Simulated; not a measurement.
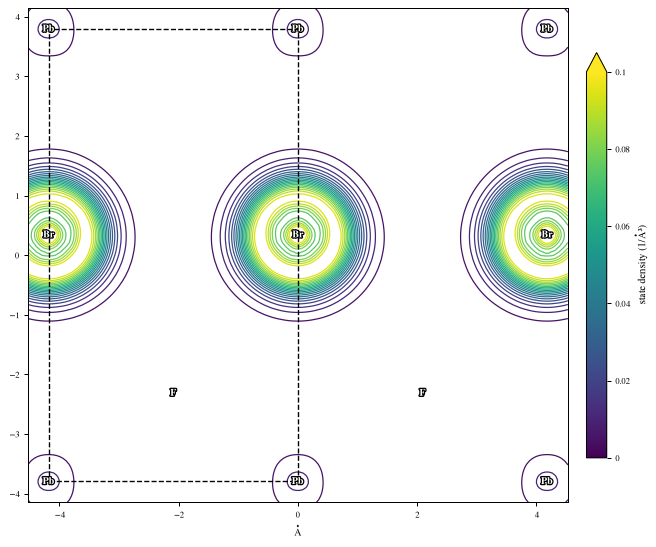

Figure 1: PbBrF. Density of the Kohn–Sham states from −13.7 to −13.0 eV about the valence-band maximum (a separate group of bands (semicore or deep states)), scaled to one electron a cell: a map on the (100) plane of the conventional cell.

Space group P4/nmm; the calculation finds a residual pressure of about 2 GPa at this fixed cell. Spin-orbit coupling, left out here, splits and shifts the levels of such heavy elements, by tenths of an eV up to several eV.

The calculation used DFT PBE, scalar-relativistic, plane waves, PAW.

Core electrons are frozen (PAW), so the fields are smoothed inside the atomic spheres.

The calculation's input:

```
crystal:
  lattice:
    - [4.18, 0.0, 0.0]
    - [0.0, 4.18, 0.0]
    - [0.0, 0.0, 7.59]
  atoms:
    - { symbol: Pb, position: [0.0, 0.5, 0.195] }
    - { symbol: Pb, position: [0.5, 0.0, 0.805] }
    - { symbol: Br, position: [0.0, 0.5, 0.65] }
    - { symbol: Br, position: [0.5, 0.0, 0.35] }
    - { symbol: F, position: [0.5, 0.5, 0.0] }
    - { symbol: F, position: [0.0, 0.0, 0.0] }
basis:
  ecutwfc: 420
  fft_grid_basis: typed
kpoints:
  mp_grid: { grid: [6, 6, 4] }
hamiltonian:
  xc: pbe
  pseudopotentials: { kind: paw }
scf:
  occupations: { method: gaussian, width: 0.05 }
  n_extra_bands: 6
output:
  forces: true
  stress: false
  eigenvalues: true
  bader: false
  write_density: false
  volumetric_format: npy
  band_densities:
    - { e_range: [-1.9, -1.29] }
    - { e_range: [1.29, 1.9] }
    - { e_range: [-5.75, -4.25] }
    - { e_range: [-4.25, -2.77] }
    - { e_range: [-5.76, -1.27] }
    - { e_range: [-8.63, -7.05] }
    - { e_range: [-15.04, -14.32] }
  dos:
    e_range: [-30, 8]
    de: 0.02
    method: { smearing: { sigma: 0.03, scheme: gaussian } }
    projected: { site_lists: { Br: [Br], F: [F], Pb: [Pb] } }
checkpoint:
  read: start.run
  write: ck
  compress: false
  write_wavefunctions: false
  write_every: 100000
```

Launched as:

```sh
dft run input.yaml --threads 2 --pin off --max-ram 4096MiB --backend cpu --events-out ev --progress --plain --runs-dir out
```

The picture shows the conventional cell (a = 4.18 Å, b = 4.18 Å, c = 7.59 Å, α = 90.00°, β = 90.00°, γ = 90.00°).

Which atoms and orbitals make up these states?

Answer. Löwdin projections on the PAW files' atomic orbitals give Br 4s (90 %).
In space (atomic cells sized by Bader volumes) the density divides as Br about 95 %, Pb little and F little.
It nearly vanishes midway along the shortest F–Pb contact.
The group holds 4 electrons when full, in the cell of the calculation (6 atoms).
Little of the density lies between the atoms' surroundings.

Cost of the run: 8 s on 2 threads of Arm Neoverse N1, with other jobs on the host, peak memory 0.43 GiB.
